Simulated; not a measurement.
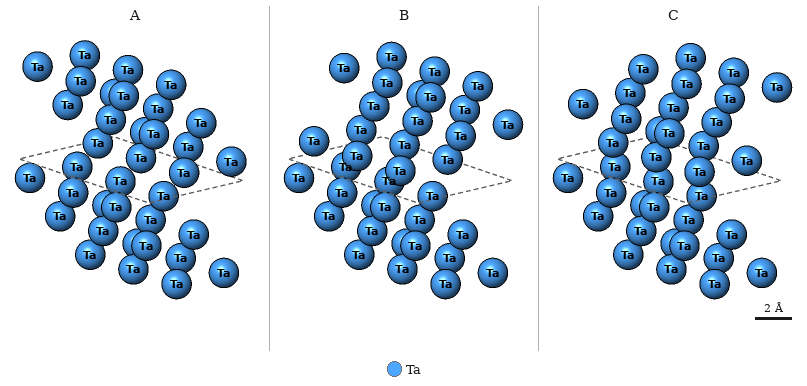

A scan of a crystal of Ta (Fm-3m) along one coordinate. A spheres-only model of the layers on both sides of the dashed plane, seen obliquely from above.

The calculation used DFT PBEsol, scalar-relativistic, plane waves, PAW. (plane-wave cutoff 420 eV; k-point mesh 23 × 23 × 4; occupations gaussian; smearing width 0.15 eV; no spin polarisation). Energies (free energies at the smearing named) are counted from the relaxed crystal.

Question: What is being scanned?

Answer: The crystal above a cut along the (1 1 1) plane of the conventional cell (between a plane of Ta below and one of Ta above, 2.41 Å apart) is slid rigidly by fractions of an in-plane lattice vector 5.11 Å long (a generalised stacking fault). In the frames the slip is 0.083 (A), 0.50 (B), 0.833 (C). One cut stands in each cell, which starts 14.5 Å high; nothing is relaxed, and the dashed outline marks the cut. Their energies are 35 mJ/m², 567 mJ/m², −141 mJ/m².

Time and hardware: 12 of the runs behind this (PBEsol single point; inputs of 6 atoms) took 8.6 to 25 s of wall time each (median 18 s), on 2 threads of AMD EPYC 9R45 (Zen 5). The hosts were shared, so the times are rough. The program was a development build.
